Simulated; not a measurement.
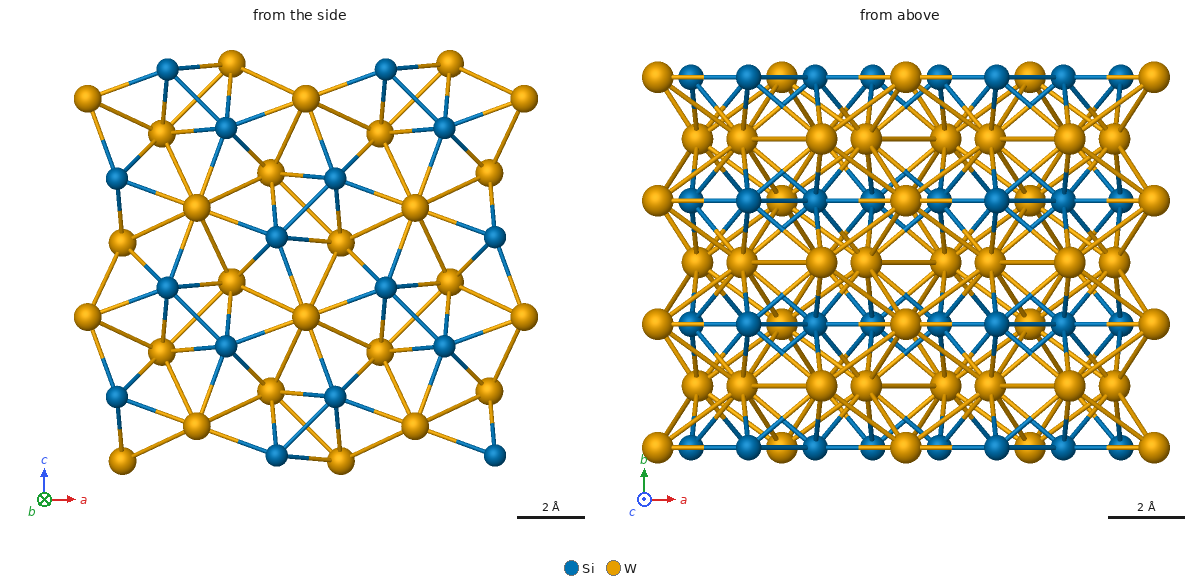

A ball-and-stick picture of a periodic slab, seen from the side and from above. The surface normal points up in side views; the vacuum is left out. 2×3 cells are drawn in the plane, with atoms at the edges repeated.

The cell holds 8 Si, 12 W.

> Are the two faces alike, and what ends them?

The top face ends in Si and W, the bottom face in Si and W. The two faces are alike.

> What height do the atoms span?

About 12 Å from the lowest to the highest atom.

> Write the layer sequence, upper face first.

Twelve planes: SiW / W / SiW / SiW / W / SiW / SiW / W / SiW / SiW / W / SiW.

The structure comes from a structure listed in the Materials Project. The crystal was then opened or pressed together across a cut. An electronic-structure calculation with the program was run on it.

At this level of theory the run's own cell isn't at rest (stretched, at -4 GPa and forces up to 2.8 eV/Å), so its distances can differ from those at equilibrium, the more so the softer the solid.

Time and hardware: the PBEsol single point behind this (20 atoms in its input) took 1.9 min of wall time on 2 threads of Intel Xeon Platinum 8375C (Ice Lake), with a peak memory of 2.1 GiB. The host was shared with other jobs. The program was a development build.
